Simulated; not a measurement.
## Two runs on Ta$_{2}$O$_{5}$

System: Ta$_{2}$O$_{5}$ (P-1, 7 atoms in the cell).
Method of run 1: DFT PBEsol, scalar-relativistic, plane waves, PAW, no spin polarisation.

The structure derives from a Materials Project entry. Text and figures count atoms from 1; the logs count them from 0 in places.

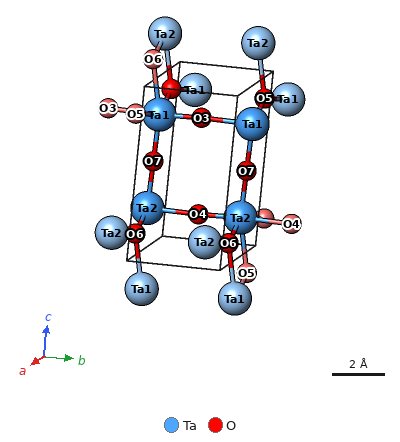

Fig. 1: The structure as given in the input (ball-and-stick view of the cell of the calculation, seen slightly off an axis; neighbours outside the cell are drawn fainter; atoms are numbered from 1 in the order of the input). An atom can appear more than once, as a periodic image.

The input, run 1:
```yaml
crystal:
  lattice:
    - [3.8393802524, 0.0, -0.0273890958]
    - [0.0, 3.8598246035, 0.0]
    - [-1.8645332177, 0.0, 6.5173206286]
  atoms:
    - { symbol: Ta, position: [0.646365686, 0.0647697825, 0.7921547345] }
    - { symbol: Ta, position: [0.353634314, -0.0647697825, 0.2078452655] }
    - { symbol: O, position: [0.650545214, 0.5173292532, 0.7990690524] }
    - { symbol: O, position: [0.349454786, 0.4826707468, 0.2009309476] }
    - { symbol: O, position: [0.1855020193, 0.0022826563, 0.8702948231] }
    - { symbol: O, position: [0.8144979807, -0.0022826563, 0.1297051769] }
    - { symbol: O, position: [0.5, 0.0, 0.5] }
basis:
  ecutwfc: 420
kpoints:
  mp_grid: { grid: [8, 8, 4] }
hamiltonian:
  xc: pbesol
scf:
  occupations: { method: gaussian, width: 0.05 }
output:
  forces: true
  stress: true
  eigenvalues: true
  write_density: true
  write_potential: true
  elf: true
  volumetric_format: npy
```

Launched with:
```bash
dft run input.yaml --threads 2 --pin off --max-ram 5120MiB --backend cpu --events-out ev --progress --plain --runs-dir out
```

Hardware: 2 threads of AMD EPYC (Zen 5), 32 GiB of memory available, shared host.

Output, shortened to warnings, some set-up lines, iterations and results (run 1):
```
Basis set: ecut = 420 eV, 1903 PW (Γ), exchange–correlation on 54×54×96 points (8 copies of the dense FFT grid, shifted against one another)
Symmetry: 2 space group operations
k-points: 132 of 256
Initial density: superposition of atomic densities (neutral atoms: chi_scale 0, normalization atom), corrected by the library's trained network
[...]
SCF iter   1: F=—  HF=-22424.368414 eV  |F-HF|=—  |Δ(HF+E_count)|=         —  Δρ=1.66e-2  dr2=2.27e-1  ethr=1.77e-3  ⟨swp⟩=6.0  Hψ=19226  notcnv=0  defer=1
SCF iter   2: F=—  HF=-22424.319433 eV  |F-HF|=—  |Δ(HF+E_count)|=   4.90e-2  Δρ=4.42e-3  dr2=1.34e-2  ethr=4.06e-4  ⟨swp⟩=2.0  Hψ=8436  notcnv=0  defer=189
SCF iter   3: F=—  HF=-22424.317040 eV  |F-HF|=—  |Δ(HF+E_count)|=   2.39e-3  Δρ=1.41e-3  dr2=1.26e-3  ethr=2.39e-5  ⟨swp⟩=2.0  Hψ=6947  notcnv=0  defer=189
SCF iter   4: F=—  HF=-22424.317353 eV  |F-HF|=—  |Δ(HF+E_count)|=   3.13e-4  Δρ=6.34e-4  dr2=3.23e-4  ethr=2.25e-6  ⟨swp⟩=2.2  Hψ=7835  notcnv=0  defer=189
SCF iter   5: F=—  HF=-22424.317307 eV  |F-HF|=—  |Δ(HF+E_count)|=   4.63e-5  Δρ=1.37e-4  dr2=1.56e-5  ethr=5.76e-7  ⟨swp⟩=2.0  Hψ=6991  notcnv=0  defer=189
SCF iter   6: F=—  HF=-22424.316965 eV  |F-HF|=—  |Δ(HF+E_count)|=   3.42e-4  Δρ=4.85e-5  dr2=2.51e-6  ethr=2.78e-8  ⟨swp⟩=2.0  Hψ=7779  notcnv=0  defer=189
SCF iter   7: F=—  HF=-22424.316965 eV  |F-HF|=—  |Δ(HF+E_count)|=   5.62e-7  Δρ=2.12e-5  dr2=4.97e-7  ethr=4.49e-9  ⟨swp⟩=2.0  Hψ=6178  notcnv=0  defer=189
SCF iter   8: F=—  HF=-22424.316965 eV  |F-HF|=—  |Δ(HF+E_count)|=   3.16e-7  Δρ=2.03e-5  dr2=3.62e-7  ethr=1.79e-10  ⟨swp⟩=15.2  Hψ=35176  notcnv=0
SCF iter   9: F=-22424.316965 eV  HF=-22424.316965 eV  |F-HF|=9.20e-9  |Δ(HF+E_count)|=   1.26e-8  Δρ=3.04e-6  dr2=9.01e-9  ethr=1.79e-10  ⟨swp⟩=7.6  Hψ=31516  notcnv=0
SCF 1 converged in 9 iterations: F = -22424.316965 eV  dr2 = 9.01e-9
SCF converged after 9 iterations
Free energy (F): -22424.316965 eV
Harris-Foulkes:  -22424.316965 eV  (|F-HF|=9.20e-9)
Internal energy: -22424.316965 eV  (E = F + TS)
E sigma→0 (E₀):  -22424.316965 eV
Fermi energy:    8.282403 eV
--- Per-component energies (eV) ---
  E_band       = -546.223833
  E_kinetic    = 1601.294779
  E_local      = -4425.298842  (includes V_loc(G=0)·N_el)
  E_nonlocal   = 277.838735
  E_hartree    = 1640.676189
  E_xc         = -794.523112
  E_vxc        = -869.923910  (∫ρ·V_xc dr)
  E_paw        = -17309.081320  (= ΣΔE_a)
  E_vpaw       = -411.497716  (= ΣTr[D̂ρ^β])
  E_aug_tail   = 0.012564  (compensation charges beyond the density's cutoff)
  E_ewald      = -3415.839690
  E_core_change = 0.603732  (= ΣΔE_core)
  E_smearing   = -0.000000  (= −TS)
  E_closure    = 0.000000  (closes the sum)
  Σ components = -22424.316965   (vs F -22424.316965, Δ=0.00e0)
--- Forces (eV/Å), atoms counted from 1 ---
  atom   1  Ta    -0.00012143    -2.50213279     0.05434930
  atom   2  Ta     0.00012143     2.50213279    -0.05434930
  atom   3  O      0.00145026     2.06723336     0.02799012
  atom   4  O     -0.00145026    -2.06723336    -0.02799012
  atom   5  O     -0.00299397     0.13673061     0.05247391
  atom   6  O      0.00299397    -0.13673061    -0.05247391
  atom   7  O      0.00000000     0.00000000     0.00000000
  max |Σ_I F_I| component: 0.00e0 eV/Å
--- Stress (GPa, compression-positive) ---
       -2.507842       0.006496      -0.039006
        0.006496      19.103825      -0.517723
       -0.039006      -0.517723      -4.483218
  P = ⅓ Tr σ = 4.0376 GPa (40.376 kbar)
```

The input of run 2 differs as follows (lines with − go, lines with + come):
```diff
-    - { symbol: Ta, position: [0.646365686, 0.0647697825, 0.7921547345] }
-    - { symbol: Ta, position: [0.353634314, -0.0647697825, 0.2078452655] }
-    - { symbol: O, position: [0.650545214, 0.5173292532, 0.7990690524] }
-    - { symbol: O, position: [0.349454786, 0.4826707468, 0.2009309476] }
-    - { symbol: O, position: [0.1855020193, 0.0022826563, 0.8702948231] }
-    - { symbol: O, position: [0.8144979807, -0.0022826563, 0.1297051769] }
+    - { symbol: Ta, position: [0.646365686, 0.0388618695, 0.7921547345] }
+    - { symbol: Ta, position: [0.353634314, -0.0388618695, 0.2078452655] }
+    - { symbol: O, position: [0.650545214, 0.5103975519, 0.7990690524] }
+    - { symbol: O, position: [0.349454786, 0.4896024481, 0.2009309476] }
+    - { symbol: O, position: [0.1855020193, 0.0013695938, 0.8702948231] }
+    - { symbol: O, position: [0.8144979807, -0.0013695938, 0.1297051769] }
```

What does this change do to the results?

With the same functional and potentials, run 2 lies 31.1 meV per atom lower. The gap on the mesh goes from 2.86 to 2.47 eV. The pressure goes from 4.04 to 1.36 GPa. The largest force goes from 2.503 to 0.574 eV/Å. The number of SCF iterations is the same.

Output, shortened to warnings, some set-up lines, iterations and results (run 2):
```
Basis set: ecut = 420 eV, 1903 PW (Γ), exchange–correlation on 54×54×96 points (8 copies of the dense FFT grid, shifted against one another)
Symmetry: 2 space group operations
k-points: 132 of 256
Initial density: superposition of atomic densities (neutral atoms: chi_scale 0, normalization atom), corrected by the library's trained network
[...]
SCF iter   1: F=—  HF=-22424.590832 eV  |F-HF|=—  |Δ(HF+E_count)|=         —  Δρ=1.74e-2  dr2=2.49e-1  ethr=1.77e-3  ⟨swp⟩=6.0  Hψ=19314  notcnv=0  defer=6
SCF iter   2: F=—  HF=-22424.536934 eV  |F-HF|=—  |Δ(HF+E_count)|=   5.39e-2  Δρ=4.65e-3  dr2=1.50e-2  ethr=4.45e-4  ⟨swp⟩=2.0  Hψ=8464  notcnv=0  defer=177
SCF iter   3: F=—  HF=-22424.534114 eV  |F-HF|=—  |Δ(HF+E_count)|=   2.82e-3  Δρ=1.40e-3  dr2=1.27e-3  ethr=2.67e-5  ⟨swp⟩=2.0  Hψ=7059  notcnv=0  defer=177
SCF iter   4: F=—  HF=-22424.534366 eV  |F-HF|=—  |Δ(HF+E_count)|=   2.52e-4  Δρ=6.85e-4  dr2=3.87e-4  ethr=2.27e-6  ⟨swp⟩=2.1  Hψ=7859  notcnv=0  defer=177
SCF iter   5: F=—  HF=-22424.534308 eV  |F-HF|=—  |Δ(HF+E_count)|=   5.80e-5  Δρ=1.40e-4  dr2=1.67e-5  ethr=6.92e-7  ⟨swp⟩=2.0  Hψ=7000  notcnv=0  defer=177
SCF iter   6: F=—  HF=-22424.534333 eV  |F-HF|=—  |Δ(HF+E_count)|=   2.47e-5  Δρ=5.87e-5  dr2=3.83e-6  ethr=2.98e-8  ⟨swp⟩=2.0  Hψ=7496  notcnv=0  defer=177
SCF iter   7: F=—  HF=-22424.534333 eV  |F-HF|=—  |Δ(HF+E_count)|=   1.75e-7  Δρ=2.76e-5  dr2=9.25e-7  ethr=6.84e-9  ⟨swp⟩=2.0  Hψ=6583  notcnv=0  defer=177
SCF iter   8: F=—  HF=-22424.534333 eV  |F-HF|=—  |Δ(HF+E_count)|=   2.97e-7  Δρ=1.64e-5  dr2=2.61e-7  ethr=1.65e-9  ⟨swp⟩=2.0  Hψ=6801  notcnv=0  defer=177
SCF iter   9: F=-22424.534333 eV  HF=-22424.534333 eV  |F-HF|=3.48e-8  |Δ(HF+E_count)|=   1.09e-7  Δρ=3.19e-6  dr2=1.39e-8  ethr=1.79e-10  ⟨swp⟩=14.6  Hψ=31708  notcnv=0
SCF 1 converged in 9 iterations: F = -22424.534333 eV  dr2 = 1.39e-8
SCF converged after 9 iterations
Free energy (F): -22424.534333 eV
Harris-Foulkes:  -22424.534333 eV  (|F-HF|=3.48e-8)
Internal energy: -22424.534333 eV  (E = F + TS)
E sigma→0 (E₀):  -22424.534333 eV
Fermi energy:    8.183747 eV
--- Per-component energies (eV) ---
  E_band       = -548.378539
  E_kinetic    = 1599.426880
  E_local      = -4423.017310  (includes V_loc(G=0)·N_el)
  E_nonlocal   = 276.571571
  E_hartree    = 1639.438387
  E_xc         = -794.249172
  E_vxc        = -869.604691  (∫ρ·V_xc dr)
  E_paw        = -17308.385947  (= ΣΔE_a)
  E_vpaw       = -410.646998  (= ΣTr[D̂ρ^β])
  E_aug_tail   = 0.012583  (compensation charges beyond the density's cutoff)
  E_ewald      = -3414.935059
  E_core_change = 0.603732  (= ΣΔE_core)
  E_smearing   = -0.000000  (= −TS)
  E_closure    = 0.000000  (closes the sum)
  Σ components = -22424.534333   (vs F -22424.534333, Δ=0.00e0)
--- Forces (eV/Å), atoms counted from 1 ---
  atom   1  Ta     0.00028631    -0.57330591     0.03034319
  atom   2  Ta    -0.00028631     0.57330591    -0.03034319
  atom   3  O     -0.00003135     0.49169191     0.00342729
  atom   4  O      0.00003135    -0.49169191    -0.00342729
  atom   5  O     -0.00179696     0.03553975     0.02399624
  atom   6  O      0.00179696    -0.03553975    -0.02399624
  atom   7  O      0.00000000     0.00000000     0.00000000
  max |Σ_I F_I| component: 0.00e0 eV/Å
--- Stress (GPa, compression-positive) ---
       -0.964533      -0.003935      -0.023223
       -0.003935       6.804475      -0.443505
       -0.023223      -0.443505      -1.754041
  P = ⅓ Tr σ = 1.3620 GPa (13.620 kbar)
```

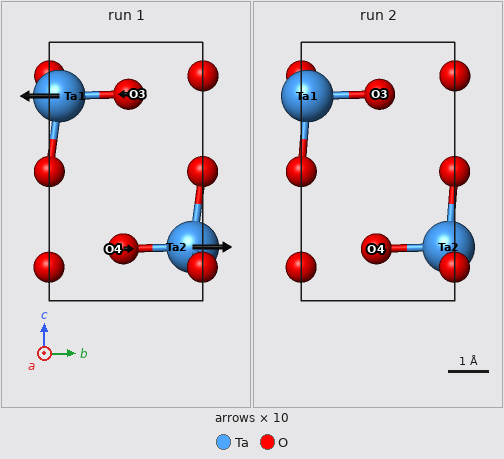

Fig. 2: The two input geometries at one scale (ball-and-stick view of the cell of the calculation, along the a axis). The black arrows on the first give the shifts of the atoms relative to the cell, magnified 10 times. The largest moves, 0.10 Å, are those of Ta atoms. By element the largest moves are Ta 0.10 Å, O 0.03 Å. The cell stays as it was. Among the contacts that change: O–Ta 2.114 → 2.040 Å, O–Ta 1.747 → 1.821 Å, O–Ta 1.917 → 1.906 Å, O–Ta 2.211 → 2.201 Å.

The two runs side by side:

```tsv
quantity	run 1	run 2
outcome	converged	converged
free energy per atom (eV)	−3203.4739	−3203.5049
gap on the mesh (eV)	2.86	2.47
pressure (GPa)	4.04	1.36
largest force (eV/Å)	2.503	0.574
SCF iterations	9	9
irreducible k-points	132	132
plane waves at Γ	1903	1903
wall time (shared host)	6.1 s	5.3 s
```

For both runs: Spin–orbit coupling is left out, which matters for Ta.
